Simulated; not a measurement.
System: RbLuS$_{2}$.

Space group R-3m.

```
Rb Lu S
1.0
     3.99100    0.00000    0.00000
    -1.99550    3.45631    0.00000
     0.00000    0.00000   22.83800
Rb Lu S
3 3 6
Direct
  0.66667 0.33333 0.33333
  0.33333 0.66667 0.66667
  0.00000 0.00000 0.00000
  0.66667 0.33333 0.83333
  0.00000 0.00000 0.50000
  0.33333 0.66667 0.16667
  0.66667 0.33333 0.56363
  0.33333 0.66667 0.89697
  0.00000 0.00000 0.23030
  0.00000 0.00000 0.76970
  0.66667 0.33333 0.10303
  0.33333 0.66667 0.43637
```

The calculation used DFT PBE, scalar-relativistic, plane waves, PAW.

Question: What makes up the frontier states of this crystal?

Answer: It is gapped, with a Kohn–Sham gap of 2.3 eV on the k-point mesh.
The top of the valence band: S 3p (95 %) by Löwdin projection on a minimal orbital set; in space S about 90 %, Lu little and Rb little.
The bottom of the conduction band: Lu 5d (80 %) and S 3p (10 %) by Löwdin projection on a minimal orbital set; in space S about 55 %, Lu about 30 % and Rb about 15 %. The two measures disagree here: the projection uses a minimal set of atomic orbitals, while the spatial cells share out diffuse density by volume.

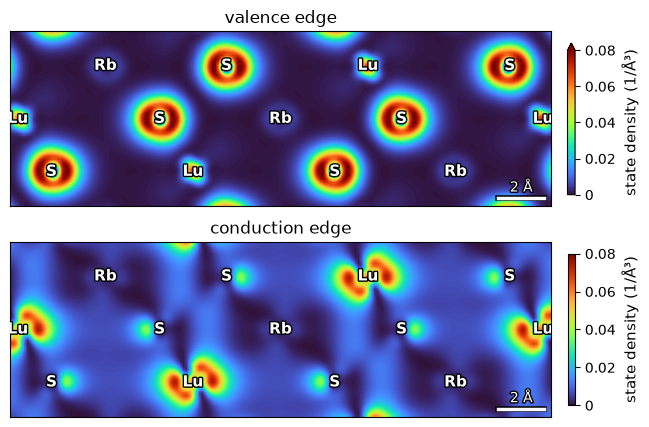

Computed densities of these states (windows −0.6 to 0.0 eV and +2.3 to +2.9 eV about the valence-band maximum) on the (110) plane of the conventional cell.

In a PAW calculation such maps are meaningful between the atoms, not at the nuclei.

Run time: 75 s on 1 thread of Arm Neoverse N1, with other jobs on the host, peak memory 0.73 GiB.
